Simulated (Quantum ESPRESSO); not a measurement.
System: antifluorite-type Na2Te, space group Fm-3m, 3 atoms in the primitive cell.

```cif
data_structure
_symmetry_space_group_name_H-M 'Fm-3m'
_symmetry_Int_Tables_number 225
_cell_length_a 7.3140
_cell_length_b 7.3140
_cell_length_c 7.3140
_cell_angle_alpha 90.000
_cell_angle_beta 90.000
_cell_angle_gamma 90.000
_cell_volume 391.26
loop_
_atom_site_label
_atom_site_type_symbol
_atom_site_symmetry_multiplicity
_atom_site_Wyckoff_symbol
_atom_site_fract_x
_atom_site_fract_y
_atom_site_fract_z
_atom_site_occupancy
Te1 Te 4 a 0.00000 0.00000 0.00000 1
Na1 Na 8 c 0.25000 0.25000 0.75000 1
```

Quantum ESPRESSO; PBEsol, GBRV 1.5 PBEsol, no spin polarisation, no spin-orbit coupling, 6×6×6 k mesh, 612 eV cutoff.

Predict the main features of the band structure. The path is Γ–X–W–K–Γ–L–U–W–L–K|U–X.

The material is gapped. The gap along this path is 1.94 eV and direct: both edges lie at Γ. Three bands meet at the valence-band top at Γ: it is triply degenerate (spin aside). The top valence band spans 0.7 eV and the lowest conduction band 2.4 eV. The direct gaps are 3.98 eV at U, 1.94 eV at Γ and 3.58 eV at L.

Spin-orbit coupling is left out, which matters for Te. LDA, GGA and most meta-GGA functionals understate gaps.

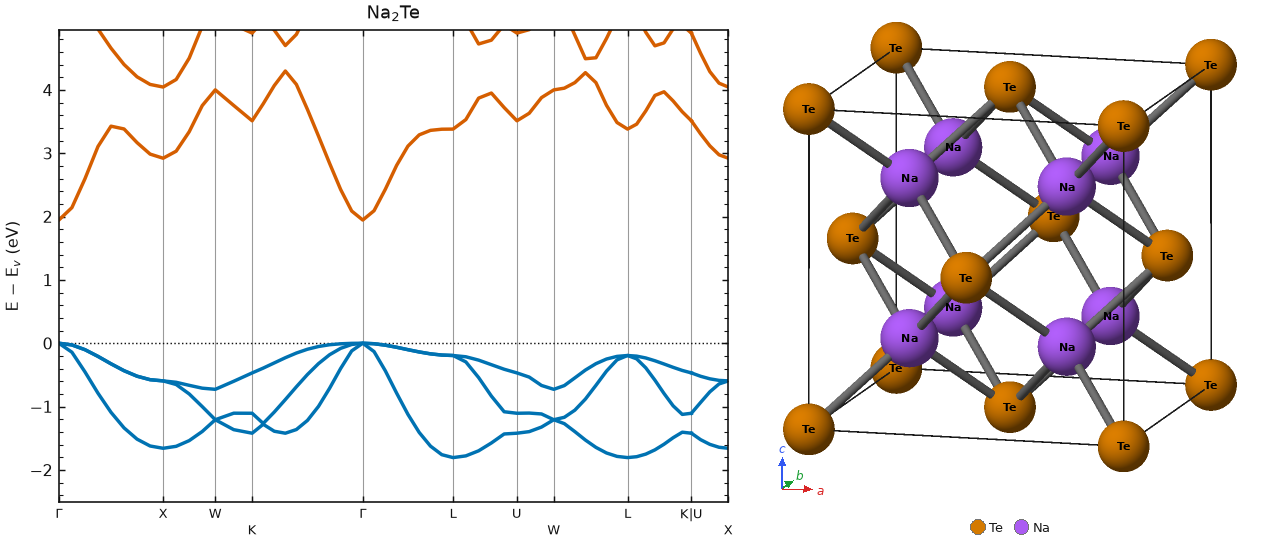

Band structure, beside the structure. Energies are counted from the top of the valence band. The path has few k points, so lines between them are rough.

Timing: the PBEsol band structure behind this (3 atoms in its input) took 32 s of wall time on 2 MPI ranks of Intel Xeon 6975P-C (Granite Rapids). The host was shared, so the time is rough. Quantum ESPRESSO was version 7.5.
